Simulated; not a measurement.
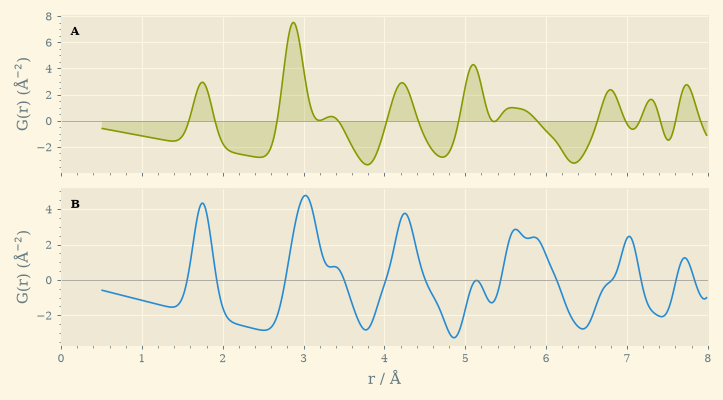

Two calculated pair distribution functions of the same structure of Si3N4, one with X-ray weights (atomic numbers) and one with neutron weights (tabulated coherent scattering lengths, natural isotope mix where the element has one), both with peak width σ = 0.12 Å. Structure used: the end point of a relaxation (final pressure about -11 GPa) with DFT, PAW plane waves, r2scan.

> Tell the X-ray curve from the neutron curve.

Curve A is the neutron PDF and B the X-ray PDF. The weight that changes most is that of N–N (first at 2.84–2.87 Å): 0.16 for X-rays, 0.56 for neutrons.

> Give the weight with which each partial g(r) enters the total (Faber–Ziman weights, summing to 1).

```csv
pair,X-ray,neutron
Si–Si,0.36,0.06
Si–N,0.48,0.37
N–N,0.16,0.56
```

Scattering lengths used: Si 4.15 fm, N 9.36 fm.

The run behind this (14 atoms in its input) needed 4 min (wall time) on 2 threads of AMD EPYC 7R43 (Zen 3), with a peak memory of 1.1 GiB. The host was shared, and the program was a development build.
